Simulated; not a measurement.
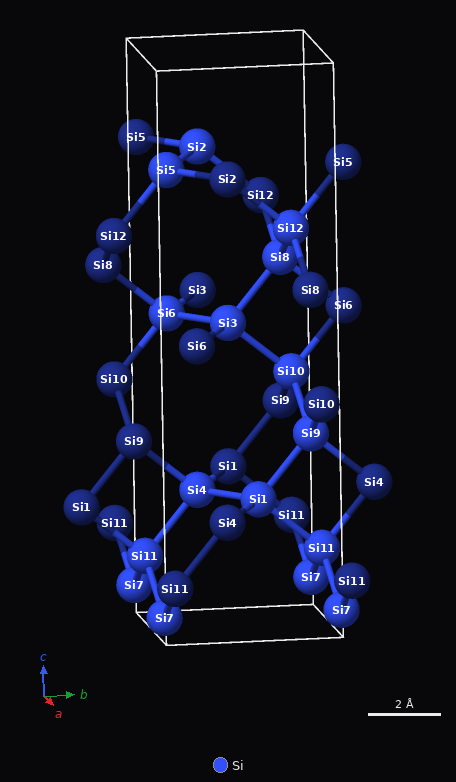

Fig. 1: The structure (ball-and-stick view of the cell of the calculation, seen slightly off an axis; neighbours outside the cell are drawn fainter; atoms are numbered from 1 in the order of the input). An atom can appear more than once, as a periodic image.

Run report: Si, single-point calculation

System: Si (P1, 12 atoms in the cell).
Method: DFT, LDA, plane waves, PAW, PAW set soft_1, no spin polarisation.

The structure derives from a Materials Project entry. Some settings of this run were made unusual or wrong on purpose. Figures and captions count atoms from 1; the log counts them from 0 in places.

## Input file
```yaml
crystal:
  lattice:
    - [0.0, 0.0, -3.8165079742]
    - [-3.3010168595, -3.3010168595, -1.9082539871]
    - [-12.5590244502, 10.3583465438, 1.2721693247]
  atoms:
    - { symbol: Si, position: [0.8269310402, 0.5634520568, 0.2365712058] }
    - { symbol: Si, position: [0.1150109304, 0.3713987967, 0.8127309861] }
    - { symbol: Si, position: [0.4709709853, 0.4674254267, 0.524651096] }
    - { symbol: Si, position: [0.4692401656, 0.278833806, 0.2365712058] }
    - { symbol: Si, position: [0.7573200558, 0.0867805459, 0.8127309861] }
    - { symbol: Si, position: [0.1132801107, 0.1828071759, 0.524651096] }
    - { symbol: Si, position: [0.0555674318, -0.0171782878, 0.0515348635] }
    - { symbol: Si, position: [0.3436473219, -0.2092315479, 0.6276946438] }
    - { symbol: Si, position: [0.6996073768, -0.1132049179, 0.3396147537] }
    - { symbol: Si, position: [0.2406037741, -0.1405358494, 0.4216075481] }
    - { symbol: Si, position: [0.596563829, -0.0445092193, 0.1335276579] }
    - { symbol: Si, position: [0.8846437191, -0.2365624794, 0.7096874383] }
basis:
  ecutwfc: 420
kpoints:
  mp_grid: { grid: [9, 7, 3] }
hamiltonian:
  xc: lda
  pseudopotentials: { kind: paw, paw: { folder: soft_1 } }
scf:
  occupations: { method: fixed }
  max_iter: 75
output:
  forces: true
  eigenvalues: true
  stress: true
```

Run on 2 threads of Arm Neoverse N1, 98 GiB of memory available, shared host.

Launch command:
```bash
dft run input.yaml --threads 2 --pin off --max-ram 4096MiB --backend cpu --events-out ev --progress --plain --runs-dir out
```

## The program's output
```
Warning: [file] the record states the generating functional pbe (its physics header spells it `PBE`), which answers neither for hamiltonian.xc's functional nor for the lda family's — results may be inconsistent (PPs are generated against a specific XC)
Engine: dft, aarch64-unknown-linux-gnu
Pseudopotentials: kind: paw
Pseudopotential: Si, paw, valence charge 4, recommended cutoff 420 eV (normal), [file]
Functional definition: SPW92
  exchange = slater_x
  correlation = pw_c
Crystal: 12 atoms, lattice volume = 288.721 Å³
Basis set: ecut = 420 eV, 5681 PW (Γ)
Bands: 36, of which v1, the nominal top of the filled ones, is band 24 counted from 1 (23 counted from 0)
Symmetry: 1 space group operations
Space group: P1 (ITA 1), of the structure as read, at distance tolerance 6.6e-5 Å
k-points: 95 of 189 (time reversal used)
Non-local potential: Si, projectors of the file, l = 0: 2, l = 1: 2, l = 2: 1
PAW form: soft (Blöchl's): semilocal exchange-correlation on the pseudo side does not see the compensation charge
PAW frozen core: Si, regenerated for the run's functional, and the local potential with it (the file was generated under x = pbe(κ = 0.804, μ = 0.2195149727645171), c = pbe(β = 0.06672455060314922))
PAW one-centre angular grid: Si, 110 points (default); XC on 64 Gauss nodes
Initial density: superposition of atomic densities (chi_scale 0.1, normalization cell)
Initial wavefunctions: pseudopotential atomic-orbital guess
Functional: x = slater, c = lda
SCF iter   1: F=—  HF=-7300.269617 eV  |F-HF|=—  |Δ(HF+E_count)|=         —  Δρ=4.19e-2  dr2=7.09e0  ethr=3.10e-3  ⟨swp⟩=5.8  Hψ=16214  notcnv=0  defer=802
preconditioner: auto → Resta (q_TF=auto, 2.023 Å⁻¹)  ε∞=5.0  [insulator: Δε(μ)=0.001 eV  Ē_g=7.542 eV  n_scr=44 (ndim 8)  ℏωp=15.1 eV  f_vac=0.012  ε∞_Penn≈5.0]
SCF iter   2: F=—  HF=-7298.844473 eV  |F-HF|=—  |Δ(HF+E_count)|=    1.43e0  Δρ=2.22e-2  dr2=1.86e0  ethr=3.10e-3  ⟨swp⟩=3.8  Hψ=6750  notcnv=0  defer=927
SCF iter   3: F=—  HF=-7298.443121 eV  |F-HF|=—  |Δ(HF+E_count)|=   4.01e-1  Δρ=8.02e-3  dr2=1.96e0  ethr=3.10e-3  ⟨swp⟩=3.2  Hψ=5133  notcnv=0  defer=940
SCF iter   4: F=—  HF=-7298.428622 eV  |F-HF|=—  |Δ(HF+E_count)|=   1.45e-2  Δρ=7.68e-3  dr2=3.62e0  ethr=3.10e-3  ⟨swp⟩=1.1  Hψ=4195  notcnv=0  defer=882
SCF iter   5: F=—  HF=-7298.309674 eV  |F-HF|=—  |Δ(HF+E_count)|=   1.19e-1  Δρ=2.08e-3  dr2=1.53e-1  ethr=3.10e-3  ⟨swp⟩=1.0  Hψ=2851  notcnv=0  defer=685
SCF iter   6: F=—  HF=-7298.304558 eV  |F-HF|=—  |Δ(HF+E_count)|=   5.12e-3  Δρ=8.48e-4  dr2=1.61e-2  ethr=3.20e-4  ⟨swp⟩=1.5  Hψ=3535  notcnv=0  defer=904
SCF iter   7: F=—  HF=-7298.304604 eV  |F-HF|=—  |Δ(HF+E_count)|=   4.62e-5  Δρ=2.76e-4  dr2=1.24e-3  ethr=3.36e-5  ⟨swp⟩=1.7  Hψ=2958  notcnv=0  defer=944
SCF iter   8: F=—  HF=-7298.304616 eV  |F-HF|=—  |Δ(HF+E_count)|=   1.19e-5  Δρ=9.99e-5  dr2=8.43e-5  ethr=2.58e-6  ⟨swp⟩=2.2  Hψ=3448  notcnv=0  defer=938
SCF iter   9: F=—  HF=-7298.304644 eV  |F-HF|=—  |Δ(HF+E_count)|=   2.82e-5  Δρ=2.41e-5  dr2=4.59e-6  ethr=1.76e-7  ⟨swp⟩=2.3  Hψ=4956  notcnv=0  defer=854
SCF iter  10: F=—  HF=-7298.304644 eV  |F-HF|=—  |Δ(HF+E_count)|=   1.93e-8  Δρ=6.49e-6  dr2=3.55e-7  ethr=9.56e-9  ⟨swp⟩=2.2  Hψ=4421  notcnv=0  defer=854
SCF iter  11: F=-7298.304644 eV  HF=-7298.304644 eV  |F-HF|=3.78e-8  |Δ(HF+E_count)|=   1.21e-7  Δρ=2.16e-6  dr2=5.89e-8  ethr=2.08e-10  ⟨swp⟩=20.0  Hψ=29334  notcnv=0
SCF 1 converged in 11 iterations: F = -7298.304644 eV  dr2 = 5.89e-8
  greatest PAW one-centre occupation: 0.698 electrons in one spin orbital (limit 2), on the Si atom at site 6 (counted from 0), in its partial waves of l = 0
```

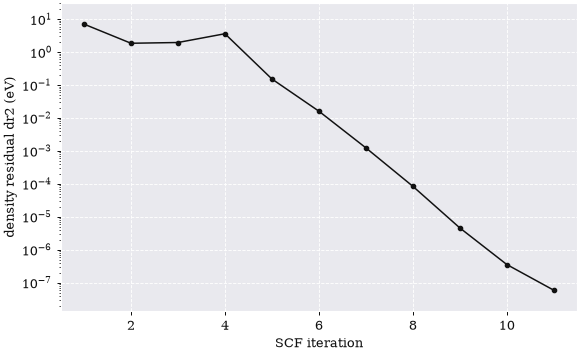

Fig. 2: Convergence of the self-consistent field: density residual dr2 against the SCF iteration. The residual falls almost steadily, with no more than small rises.

```
SCF converged after 11 iterations
Free energy (F): -7298.304644 eV
Harris-Foulkes:  -7298.304644 eV  (|F-HF|=3.78e-8)
Internal energy: -7298.304644 eV  (E = F + TS)
E sigma→0 (E₀):  -7298.304644 eV
Fermi energy:    4.614995 eV
--- Per-component energies (eV) ---
  E_band       = -32.999467
  E_kinetic    = 480.767749
  E_local      = -970.388285  (includes V_loc(G=0)·N_el)
  E_nonlocal   = 286.501647
  E_hartree    = 381.442422
  E_xc         = -666.994078
  E_vxc        = -569.736653  (∫ρ·V_xc dr)
  E_paw        = -5818.167386  (= ΣΔE_a)
  E_vpaw       = -23.032461  (= ΣTr[D̂ρ^β])
  E_aug_tail   = 0.000447  (compensation charges beyond the density's cutoff)
  E_ewald      = -992.479130
  E_core_change = 1.011970  (= ΣΔE_core)
  E_smearing   = -0.000000  (= −TS)
  E_closure    = 0.000000  (closes the sum)
  Σ components = -7298.304644   (vs F -7298.304644, Δ=0.00e0)
--- Forces (eV/Å), atoms counted from 1 ---
  atom   1  Si    -0.02562270     0.11558037     0.00469594
  atom   2  Si     0.08604670     0.19233101     0.04350716
  atom   3  Si     0.00417752     0.06141729     0.00678678
  atom   4  Si    -0.21183779     0.08038688     0.00456170
  atom   5  Si    -0.34885587    -0.05692532    -0.08333687
  atom   6  Si    -0.05055608     0.00717291    -0.01047005
  atom   7  Si     0.56624287    -0.65366716     0.06406845
  atom   8  Si     0.00742301    -0.06767477     0.00565980
  atom   9  Si     0.04640659    -0.09218766     0.00297299
  atom  10  Si    -0.01677727     0.00333099    -0.00215344
  atom  11  Si     0.02507876     0.15763056    -0.01509377
  atom  12  Si    -0.08169858     0.25258087    -0.02119780
  max |Σ_I F_I| component: 2.72e-5 eV/Å
--- Stress (GPa, compression-positive) ---
       -1.384039       0.136174      -0.006063
        0.136173      -1.491252       0.228659
       -0.006063       0.228659      -0.885876
  P = ⅓ Tr σ = -1.2537 GPa (-12.537 kbar)
--- Band table (eV; the first three rows and the last of 95) ---
  k-point 0: bands = ["-7.6701", "-7.2322", "-6.6005", "-5.4084", "-4.6032", "-3.7596", "-1.1688", "-1.1288", "-1.0499", "-0.7950", "-0.5681", "-0.1636", "1.1753", "1.8750", "2.1344", "2.3570", "2.4062", "2.6486", "2.7708", "2.8345", "2.9127", "2.9682", "3.0058", "3.7228", "4.7049", "5.3257", "5.5280", "5.8860", "6.0958", "6.1372", "6.3245", "6.3931", "6.5521", "6.6119", "6.6618", "7.1226"]
  k-point 1: bands = ["-7.6688", "-7.2380", "-6.5885", "-5.4418", "-4.5429", "-3.8021", "-1.1508", "-1.1289", "-1.0661", "-0.7940", "-0.5408", "-0.1640", "1.1404", "1.8792", "2.0897", "2.3768", "2.4060", "2.6490", "2.7708", "2.8209", "2.9129", "2.9674", "3.0063", "3.8288", "4.7848", "5.2283", "5.5118", "5.7791", "6.1101", "6.1394", "6.3243", "6.3862", "6.5518", "6.6213", "6.6666", "7.1148"]
  k-point 2: bands = ["-7.5568", "-7.1197", "-6.4935", "-5.3710", "-4.6499", "-4.0624", "-2.2936", "-1.9877", "-1.2899", "-0.3878", "0.5036", "0.7462", "1.0733", "1.3685", "2.0674", "2.1065", "2.3659", "2.7269", "2.8038", "2.9233", "3.0481", "3.1689", "3.2756", "4.0861", "4.3574", "4.8882", "5.5374", "5.9201", "6.2848", "6.3197", "6.4269", "6.4436", "6.7230", "6.9008", "6.9709", "7.0611"]
  k-point 94: bands = ["-5.7932", "-5.6137", "-4.9844", "-3.8955", "-3.8105", "-3.7055", "-3.4774", "-3.3797", "-2.8706", "-2.2577", "-1.5079", "-1.0546", "-0.6679", "0.0125", "0.7144", "1.2945", "1.6080", "1.6941", "1.8684", "2.0813", "2.3404", "2.5712", "3.3105", "3.9840", "4.2543", "4.5053", "5.6994", "6.0472", "6.2289", "6.3356", "6.8062", "7.0258", "7.6074", "7.6389", "7.8183", "8.1222"]
```

## What the run reported

```csv
quantity,value
outcome,converged
space group (tolerance 0.01 Å),P1 (1)
electrons treated,48
free energy,−7298.3046 eV
Fermi energy,4.615 eV
gap on the k-point mesh,none (metallic)
pressure,−1.25 GPa
largest force (length of the vector),0.867 eV/Å
wall time,1.7 min (CPU time 3.4 min)
peak memory,0.92 GiB
```

## Diagnosis

This input holds a deliberate fault: fixed occupations whatever the gap (`scf.occupations`). Fixed occupations are valid only where a gap stays open. The program still converged; that alone doesn't make its numbers results for the intended system. Warnings of the run: filled and empty bands overlap; the PAW datasets were made with another functional.
